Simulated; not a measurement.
Here is a crystal structure:

```
P In
1.0
     4.21440    0.00000    0.00000
    -2.10720    3.64978    0.00000
     0.00000    0.00000   26.18340
P In
4 4
Direct
  0.00000 0.00000 0.28644
  0.33333 0.66667 0.41786
  0.66667 0.33333 0.54928
  0.00000 0.00000 0.68070
  0.33333 0.66667 0.31930
  0.66667 0.33333 0.45072
  0.00000 0.00000 0.58214
  0.33333 0.66667 0.71356
```

Question: Summarise the structure in words.

Answer: Formula: InP. Counting shared atoms by their share gives 4 In, 4 P, or 8 atoms. With all contacts inside bonding distance counted, the coordination numbers are In 3 to 4 (mean 3.8) and P 3 to 4 (mean 3.8). The contacts within bonding distance build InP layers parallel to (001).

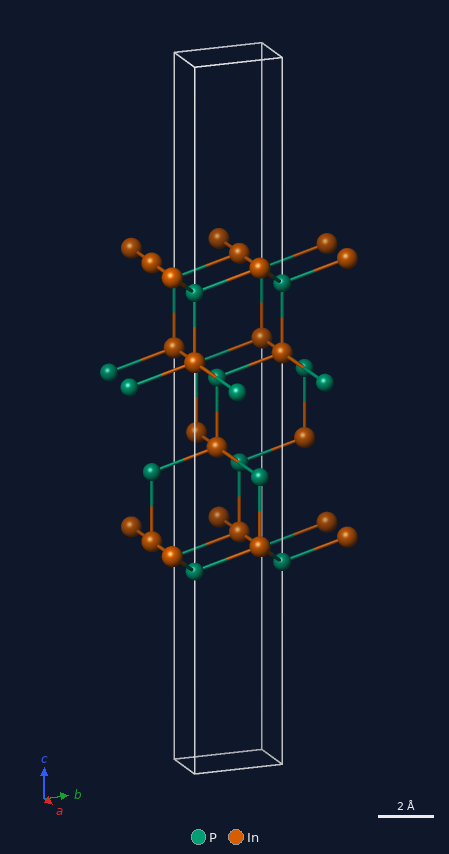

A ball-and-stick rendering, viewed slightly off an axis. The frame is the simulation cell; atoms at its boundary are shown with their periodic copies. Periodic images bonded to atoms of the box are shown as well. Colours: indium orange, phosphorus teal.

Provenance: a structure based on an entry of the Crystallography Open Database, from which, or from its relaxed cell, a slab was cut. Earlier steps of the study may have refined or changed the cell and positions. The program was used for an electronic-structure calculation on it.

The PBE single point behind this (8 atoms in its input) needed 28 s on one thread of Intel Xeon Platinum 8375C (Ice Lake), with a peak memory of 0.69 GiB. Command: `dft run input.yaml --threads 1 --pin off --max-ram 2560MiB --backend cpu --events-out ev --progress --plain --runs-dir out`. The host was shared, so the time is rough. The program was a development build.
